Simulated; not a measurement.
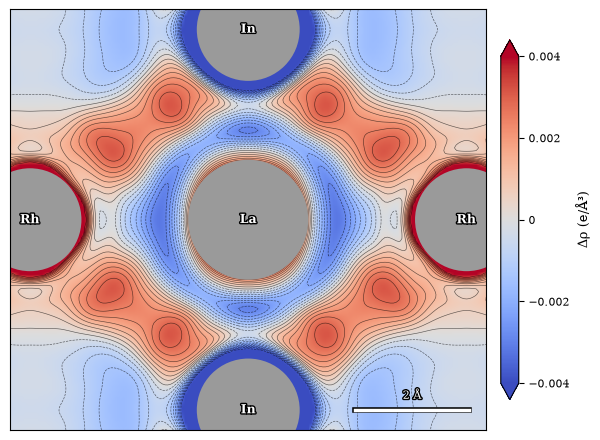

LaIn5Rh: difference of two self-consistent densities at the same geometry, ρ(r2SCAN) − ρ(PBE), on the (11̄0) plane of the conventional cell. Grey discs cover the cores, where the PAW densities can't be compared. Cores are masked to 1.0 Å (La), 0.9 Å (In) and 0.9 Å (Rh).

Space group P4/mmm. The cell comes from a database of computed structures, not from a measurement.

Both runs: unnamed code, scalar-relativistic, plane waves and PAW, same cutoff, k-points and PAW files (made with PBE).

```cif
data_structure
_symmetry_space_group_name_H-M 'P 1'
_symmetry_Int_Tables_number 1
_cell_length_a 4.7113
_cell_length_b 4.7113
_cell_length_c 7.6419
_cell_angle_alpha 90.000
_cell_angle_beta 90.000
_cell_angle_gamma 90.000
_cell_volume 169.63
loop_
_atom_site_label
_atom_site_type_symbol
_atom_site_fract_x
_atom_site_fract_y
_atom_site_fract_z
_atom_site_occupancy
La1 La 0.00000 0.00000 0.00000 1
In1 In 0.50000 0.50000 0.00000 1
In2 In 0.50000 0.00000 0.69223 1
In3 In 0.00000 0.50000 0.30777 1
In4 In 0.50000 0.00000 0.30777 1
In5 In 0.00000 0.50000 0.69223 1
Rh1 Rh 0.00000 0.00000 0.50000 1
```

Question: What differs between the two levels of theory?

Answer: Against PBE, and outside the masked cores, the largest gain lies at the edge of the masked core of Rh, and the largest loss lies at the edge of the masked core of In.
Bader charges are La +1.13, In −0.40 to +0.05 and Rh −0.94 e with PBE and La +1.24, In −0.45 to +0.05 and Rh −0.98 e with r2SCAN. Among metals such charges hang on how the charge between the atoms is shared out.
At this volume the pressure is 2 GPa with PBE and 0 GPa with r2SCAN.

Of two timed runs behind this (inputs of 7 atoms), the shorter took 48 s of wall time and the longer 52 s, on 2 threads of AMD EPYC 7R43 (Zen 3). Launch command: `dft run input.yaml --threads 2 --pin off --max-ram 4096MiB --backend cpu --events-out ev --progress --plain --runs-dir out`. The hosts were shared, so the times are rough. The program was a development build.
